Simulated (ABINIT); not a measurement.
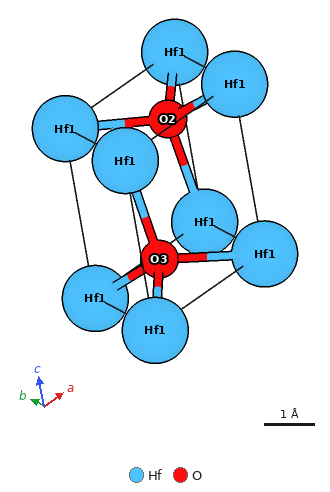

*The structure as given in the input (ball-and-stick view of the cell of the calculation, seen slightly off an axis; atoms are numbered from 1 in the order of the input).*

Near neighbours in the crystal (not all of them lie inside the picture): Hf has 8 O at 2.17 to 2.28 Å; O has 4 Hf at 2.17 to 2.28 Å.

# Run report: HfO₂, single-point calculation

The run: single-point calculation of HfO₂ (P1, 3 atoms in the cell). Method and program: Kohn-Sham DFT of a periodic cell, PBE, JTH PAW PBE v2.0, no spin polarisation (ABINIT 10.8.3).

The structure derives from an entry of the Crystallography Open Database.

### Input
```
# Pseudopotentials
pp_dirpath "./"
pseudos "Hf.GGA_PBE-JTH.xml, O.GGA_PBE-JTH.xml"

# Structure
acell 6.8348581746 6.8348581746 6.8348581746
rprim
     0.0000000000     0.7071067812     0.7071067812
     0.7071067812     0.0000000000     0.7071067812
     0.7071067812     0.7071067812     0.0000000000
ntypat 2
znucl 72 8
natom 3
typat 1 2 2
xred
     0.0090260000     0.0007760000    -0.0152430000
     0.7464370000     0.7487370000     0.7572420000
     0.2510910000     0.2400870000     0.2500430000
chkprim 0
chksymtnons 0
tolsym 1.0e-6

# Plane-wave basis
ecut 23.0
pawecutdg 45.0

# k points
kptopt 1
ngkpt 9 9 9
nshiftk 1
shiftk 0.0 0.0 0.0

# Exchange and correlation
ixc 11

# Bands and occupations
nband 16
occopt 3
tsmear 0.05 eV

# SCF cycle
nstep 100
tolvrs 1.0e-9

# Output
iomode 3
prtwf 0
prteig 0
prtebands 0
prtden 1
prtvha 1
prtvclmb 1
prtpot 1
```

Hardware: 1 thread of Arm Neoverse V2, 24 GiB of memory available, shared host.

Launch command:
```bash
abinit run.abi > log 2>&1
```

### The program's output
```
.Version 10.8.3 of ABINIT
 Symmetries : space group P1 (#  1); Bravais aP (primitive triclinic)
================================================================================
 Values of the parameters that define the memory need of the present run
     intxc =       0    ionmov =       0      iscf =      17    lmnmax =      18
     lnmax =       6     mgfft =      30  mpssoang =       3    mqgrid =    3001
     natom =       3  nloc_mem =       2    nspden =       1   nspinor =       1
    nsppol =       1      nsym =       1    n1xccc =       1    ntypat =       2
    occopt =       3   xclevel =       2
       mpw =        1218          nfft =       27000          nkpt =         365
 PAW method is used; the additional fine FFT grid is defined by:
   mgfftf=        45    nfftf =     91125
================================================================================
================================================================================

--------------------------------------------------------------------------------
------------- Echo of variables that govern the present computation ------------
--------------------------------------------------------------------------------
 -outvars: echo values of preprocessed input variables --------
            acell      6.8348581746E+00  6.8348581746E+00  6.8348581746E+00 Bohr
              amu      1.78490000E+02  1.59994000E+01
          chkprim           0
      chksymtnons           0
             ecut      2.30000000E+01 Hartree
                       outvar_i_n : Printing only first  50 k-points.
              ixc          11
                       outvar_i_n : Printing only first  50 k-points.
         kptrlatt        9    0    0      0    9    0      0    0    9
          kptrlen      6.15137236E+01
            natom           3
            nband          16
            ngfft          30      30      30
          ngfftdg          45      45      45
             nkpt         365
            nstep         100
             nsym           1
           ntypat           2
                       prtocc : prtvol=0, do not print more k-points.
           occopt           3
        pawecutdg      4.50000000E+01 Hartree
         pawxcdev           0
        prtebands           0
           prteig           0
           prtpot           1
         prtvclmb           1
           prtvha           1
            prtwf           0
            rprim      0.0000000000E+00  7.0710678120E-01  7.0710678120E-01
                       7.0710678120E-01  0.0000000000E+00  7.0710678120E-01
                       7.0710678120E-01  7.0710678120E-01  0.0000000000E+00
          spgroup           1
           tolsym      1.00000000E-06
           tolvrs      1.00000000E-09
           tsmear      1.83746611E-03 Hartree
            typat      1  2  2
           useylm           1
                       outvars : Printing only first  50 k-points.
           xangst     -3.6999352475E-02 -1.5899977489E-02  2.5068614983E-02
                       3.8515412899E+00  3.8456590399E+00  3.8239075025E+00
                       1.2535074742E+00  1.2816502041E+00  1.2561877342E+00
            xcart     -6.9918643014E-02 -3.0046602863E-02  4.7372816674E-02
                       7.2783582006E+00  7.2672423591E+00  7.2261379105E+00
                       2.3687858230E+00  2.4219678751E+00  2.3738507803E+00
             xred      9.0260000000E-03  7.7600000000E-04 -1.5243000000E-02
                       7.4643700000E-01  7.4873700000E-01  7.5724200000E-01
                       2.5109100000E-01  2.4008700000E-01  2.5004300000E-01
            znucl       72.00000    8.00000

================================================================================

 chkinp: Checking input parameters for consistency.

================================================================================
== DATASET  1 ==================================================================

--- !DatasetInfo
iteration_state: {dtset: 1, }
dimensions: {natom: 3, nkpt: 365, mband: 16, nsppol: 1, nspinor: 1, nspden: 1, mpw: 1218, }
cutoff_energies: {ecut:  23.0, pawecutdg:  45.0, }
electrons: {nelect:   2.40000000E+01, charge:   0.00000000E+00, occopt:   3.00000000E+00, tsmear:   1.83746611E-03, }
meta: {optdriver: 0, ionmov: 0, optcell: 0, iscf: 17, paral_kgb: 0, }
...

 Exchange-correlation functional for the present dataset will be:
  GGA: Perdew-Burke-Ernzerhof functional - ixc=11
  J.P.Perdew, K.Burke, M.Ernzerhof, PRL 77, 3865 (1996)

 Real(R)+Recip(G) space primitive vectors, cartesian coordinates (Bohr,Bohr^-1):
 R(1)=  0.0000000  4.8329746  4.8329746  G(1)= -0.1034560  0.1034560  0.1034560
 R(2)=  4.8329746  0.0000000  4.8329746  G(2)=  0.1034560 -0.1034560  0.1034560
 R(3)=  4.8329746  4.8329746  0.0000000  G(3)=  0.1034560  0.1034560 -0.1034560
 Unit cell volume ucvol=  2.2577379E+02 bohr^3
 Angles (23,13,12)=  6.00000000E+01  6.00000000E+01  6.00000000E+01 degrees

 Coarse grid specifications (used for wave-functions):

 getcut: wavevector=  0.0000  0.0000  0.0000  ngfft=  30  30  30
         ecut(hartree)=     23.000   => boxcut(ratio)=   2.03538

 Fine grid specifications (used for densities):

 getcut: wavevector=  0.0000  0.0000  0.0000  ngfft=  45  45  45
         ecut(hartree)=     45.000   => boxcut(ratio)=   2.13183

--- Pseudopotential description ------------------------------------------------
- pspini: atom type   1  psp file is ./Hf.GGA_PBE-JTH.xml
 Pseudopotential format is: paw10
 basis_size (lnmax)=  6 (lmn_size= 18), orbitals=   0   0   1   1   2   2
 Spheres core radius: rc_sph= 2.41119446
 Shapefunction is SIN type: shapef(r)=[sin(pi*r/rshp)/(pi*r/rshp)]**2
 Radius for shape functions =  2.41119446
 Compensation charge density is not taken into account in XC energy/potential

- pspini: atom type   2  psp file is ./O.GGA_PBE-JTH.xml
 Pseudopotential format is: paw10
 basis_size (lnmax)=  4 (lmn_size=  8), orbitals=   0   0   1   1
 Spheres core radius: rc_sph= 1.41465230
 Shapefunction is SIN type: shapef(r)=[sin(pi*r/rshp)/(pi*r/rshp)]**2
 Radius for shape functions =  1.20231231
 Compensation charge density is not taken into account in XC energy/potential

   2.44829958E+03                                ecore*ucvol(ha*bohr**3)
--------------------------------------------------------------------------------

================================================================================

--- !BeginCycle
iteration_state: {dtset: 1, }
solver: {iscf: 17, nstep: 100, nline: 4, wfoptalg: 10, }
tolerances: {tolvrs: 1.00E-09, }
...

     iter   Etot(hartree)      deltaE(h)  residm     nres2
 ETOT  1  -81.401000396309    -8.140E+01 2.526E+00 3.557E+01
 ETOT  2  -82.566514578038    -1.166E+00 6.634E-02 7.416E+00
 ETOT  3  -82.559205679862     7.309E-03 1.862E-02 1.875E+00
 ETOT  4  -82.558286372221     9.193E-04 8.167E-03 4.645E-02
 ETOT  5  -82.558557956911    -2.716E-04 7.348E-03 9.574E-03
 ETOT  6  -82.558589041018    -3.108E-05 7.659E-03 2.912E-03
 ETOT  7  -82.558593438849    -4.398E-06 5.122E-03 2.017E-03
 ETOT  8  -82.558590226990     3.212E-06 5.307E-03 3.676E-05
 ETOT  9  -82.558590879013    -6.520E-07 4.858E-03 8.608E-06
 ETOT 10  -82.558590908397    -2.938E-08 3.458E-03 5.085E-07
 ETOT 11  -82.558590910980    -2.582E-09 1.919E-03 2.937E-07
 ETOT 12  -82.558590911011    -3.099E-11 2.758E-03 3.338E-08
 ETOT 13  -82.558590911007     3.766E-12 1.955E-03 1.093E-09
 ETOT 14  -82.558590911008    -8.811E-13 1.957E-03 3.024E-10

 At SCF step   14       nres2   =  3.02E-10 < tolvrs=  1.00E-09 =>converged.

 Cartesian components of stress tensor (hartree/bohr^3)
  sigma(1 1)=  1.78961472E-04  sigma(3 2)= -3.30923258E-05
  sigma(2 2)=  1.84367787E-04  sigma(3 1)=  1.36713531E-06
  sigma(3 3)=  1.83344821E-04  sigma(2 1)= -1.33523434E-05

--- !ResultsGS
iteration_state: {dtset: 1, }
comment   : Summary of ground state results
lattice_vectors:
- [  0.0000000,   4.8329746,   4.8329746, ]
- [  4.8329746,   0.0000000,   4.8329746, ]
- [  4.8329746,   4.8329746,   0.0000000, ]
lattice_lengths: [   6.83486,    6.83486,    6.83486, ]
lattice_angles: [ 60.000,  60.000,  60.000, ] # degrees, (23, 13, 12)
lattice_volume:   2.2577379E+02
convergence: {deltae: -8.811E-13, res2:  3.024E-10, residm:  1.957E-03, diffor: null, }
etotal    :  -8.25585909E+01
entropy   :   0.00000000E+00
fermie    :   4.06916894E-02
cartesian_stress_tensor: # hartree/bohr^3
- [  1.78961472E-04,  -1.33523434E-05,   1.36713531E-06, ]
- [ -1.33523434E-05,   1.84367787E-04,  -3.30923258E-05, ]
- [  1.36713531E-06,  -3.30923258E-05,   1.83344821E-04, ]
pressure_GPa:  -5.3612E+00
xred      :
- [  9.0260E-03,   7.7600E-04,  -1.5243E-02, Hf]
- [  7.4644E-01,   7.4874E-01,   7.5724E-01,  O]
- [  2.5109E-01,   2.4009E-01,   2.5004E-01,  O]
cartesian_forces: # hartree/bohr
- [  2.64791502E-03,   1.26678306E-03,  -3.10571628E-03, ]
- [ -8.07227891E-03,  -1.34063906E-03,  -5.40784310E-04, ]
- [  5.42436388E-03,   7.38559984E-05,   3.64650059E-03, ]
force_length_stats: {min:   4.27336716E-03, max:   8.20069799E-03, mean:   6.33686302E-03, }
...

 Integrated electronic density in atomic spheres:
 ------------------------------------------------
 Atom  Sphere_radius  Integrated_density
    1        2.41119          9.35554268
    2        1.41465          4.61064254
    3        1.41465          4.61298749

================================================================================

 ----iterations are completed or convergence reached----

 Mean square residual over all n,k,spin=   42.854E-07; max=  19.571E-04
 reduced coordinates (array xred) for    3 atoms
       0.009026000000      0.000776000000     -0.015243000000
       0.746437000000      0.748737000000      0.757242000000
       0.251091000000      0.240087000000      0.250043000000
 rms dE/dt=  2.8438E-02; max dE/dt=  4.5299E-02; dE/dt below (all hartree)
    1       0.008803020636      0.002309860785     -0.019112734816
    2       0.009008374465      0.041724034405      0.045299294568
    3      -0.018064885589     -0.043741938319     -0.026765855383

 cartesian coordinates (angstrom) at end:
    1     -0.03699935247543    -0.01589997748944     0.02506861498335
    2      3.85154128994246     3.84565903994637     3.82390750246081
    3      1.25350747416763     1.28165020414895     1.25618773416585

 cartesian forces (hartree/bohr) at end:
    1      0.00264791502340     0.00126678306217    -0.00310571627979
    2     -0.00807227890770    -0.00134063906053    -0.00054078431016
    3      0.00542436388430     0.00007385599837     0.00364650058994
 frms,max,avg= 3.7747591E-03 8.0722789E-03   1.167E-06  3.879E-05 -2.130E-05 h/b

 cartesian forces (eV/Angstrom) at end:
    1      0.13616126509715     0.06514060414482    -0.15970235220973
    2     -0.41509327096099    -0.06893843227890    -0.02780824730589
    3      0.27893200586385     0.00379782813408     0.18751059951562
 frms,max,avg= 1.9410592E-01 4.1509327E-01   6.002E-05  1.995E-03 -1.095E-03 e/A
 length scales=  6.834858174600  6.834858174600  6.834858174600 bohr
              =  3.616851183299  3.616851183299  3.616851183299 angstroms
 Fermi (or HOMO) energy (hartree) =   0.04069   Average Vxc (hartree)=  -0.43063
 Eigenvalues (hartree) for nkpt= 365  k points:
 kpt#   1, nband= 16, wtk=  0.00137, kpt=  0.0000  0.0000  0.0000 (reduced coord)
  -2.25396   -1.09509   -1.09483   -1.09452   -0.68352   -0.57769   -0.19329   -0.19139
  -0.18958   -0.02455   -0.02343   -0.02311    0.14051    0.14143    0.20491    0.36581
      occupation numbers for kpt#   1
   2.00000    2.00000    2.00000    2.00000    2.00000    2.00000    2.00000    2.00000
   2.00000    2.00000    2.00000    2.00000    0.00000    0.00000    0.00000    0.00000
 prteigrs : prtvol=0 or 1, do not print more k-points.

--- !EnergyTerms
iteration_state     : {dtset: 1, }
comment             : Components of total free energy in Hartree
kinetic             :  2.04818360984375E+01
hartree             :  1.34616216282405E+01
xc                  : -1.49852323405029E+01
Ewald energy        : -6.72139140806670E+01
psp_core            :  1.08440380756538E+01
local_psp           : -2.76008958964881E+01
PAW spherical_terms : -1.75460416790052E+01
internal            : -8.25585881943313E+01
'-kT*entropy'       : -8.59218955260226E-14
total_energy        : -8.25585881943314E+01
total_energy_eV     : -2.24653363127884E+03
...

--- !EnergyTermsDC
iteration_state     : {dtset: 1, }
comment             : '"Double-counting" decomposition of free energy'
band_energy         : -1.48758219744264E+01
Ewald energy        : -6.72139140806670E+01
psp_core            :  1.08440380756538E+01
xc_dc               : -1.67743968724547E+01
PAW spherical_terms :  5.46150394088650E+00
internal            : -8.25585909110077E+01
'-kT*entropy'       : -8.59218955260226E-14
total_energy_dc     : -8.25585909110078E+01
total_energy_dc_eV  : -2.24653370520337E+03
...

--- !EnergyTermsWithPAWCore
iteration_state     : {dtset: 1, }
comment             : 'Components of total free energy, including PAW core contributions'
Total energy        : -1.52292334681500E+04
Total energy DC     : -1.52292334708667E+04
Total energy (eV)   : -4.14408554132050E+05
Total energy DC (eV): -4.14408554205975E+05
...

 Cartesian components of stress tensor (hartree/bohr^3)
  sigma(1 1)=  1.78961472E-04  sigma(3 2)= -3.30923258E-05
  sigma(2 2)=  1.84367787E-04  sigma(3 1)=  1.36713531E-06
  sigma(3 3)=  1.83344821E-04  sigma(2 1)= -1.33523434E-05

-Cartesian components of stress tensor (GPa)         [Pressure= -5.3612E+00 GPa]
- sigma(1 1)=  5.26522829E+00  sigma(3 2)= -9.73609840E-01
- sigma(2 2)=  5.42428757E+00  sigma(3 1)=  4.02225096E-02
- sigma(3 3)=  5.39419086E+00  sigma(2 1)= -3.92839506E-01

== END DATASET(S) ==============================================================
================================================================================

 -outvars: echo values of variables after computation  --------
            acell      6.8348581746E+00  6.8348581746E+00  6.8348581746E+00 Bohr
           etotal     -8.2558590911E+01
            fcart      2.6479150234E-03  1.2667830622E-03 -3.1057162798E-03
                      -8.0722789077E-03 -1.3406390605E-03 -5.4078431016E-04
                       5.4243638843E-03  7.3855998366E-05  3.6465005899E-03
            rprim      0.0000000000E+00  7.0710678120E-01  7.0710678120E-01
                       7.0710678120E-01  0.0000000000E+00  7.0710678120E-01
                       7.0710678120E-01  7.0710678120E-01  0.0000000000E+00
           strten      1.7896147216E-04  1.8436778700E-04  1.8334482072E-04
                      -3.3092325837E-05  1.3671353136E-06 -1.3352343410E-05
           xangst     -3.6999352475E-02 -1.5899977489E-02  2.5068614983E-02
                       3.8515412899E+00  3.8456590399E+00  3.8239075025E+00
                       1.2535074742E+00  1.2816502041E+00  1.2561877342E+00
             xred      9.0260000000E-03  7.7600000000E-04 -1.5243000000E-02
                       7.4643700000E-01  7.4873700000E-01  7.5724200000E-01
                       2.5109100000E-01  2.4008700000E-01  2.5004300000E-01
 Calculation completed.
```

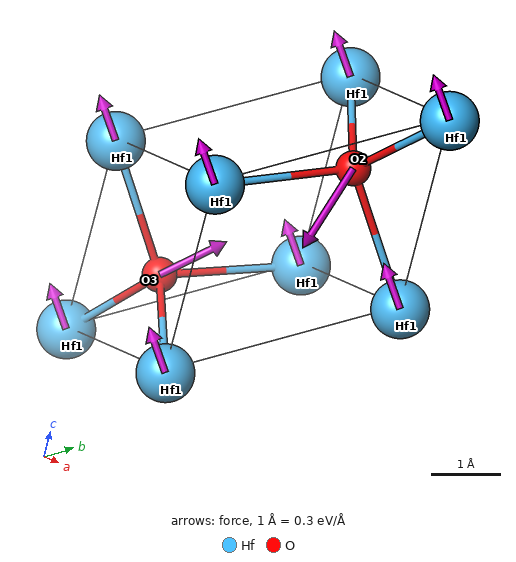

*Forces on the atoms as pink arrows (ball-and-stick view of the cell of the calculation, seen slightly off an axis; atoms are numbered from 1 in the order of the input).*

The largest act on O2 (0.42 eV/Å); O3 (0.34 eV/Å); Hf1 (0.22 eV/Å). The geometry is not a stationary point of this energy.

### Summary

- outcome: converged
- space group (tolerance 0.01 Å): P1 (1)
- electrons treated: 24
- free energy: −2246.5337 eV
- Fermi energy: 1.107 eV
- gap on the k-point mesh: 3.84 eV
- pressure: −5.36 GPa
- largest force (length of the vector): 0.422 eV/Å
- wall time: 3.5 min
- peak memory: 0.35 GiB

Spin–orbit coupling is left out, which matters for Hf. The cell is under a tension of 5.4 GPa at this level, so it is not at its volume of zero pressure.
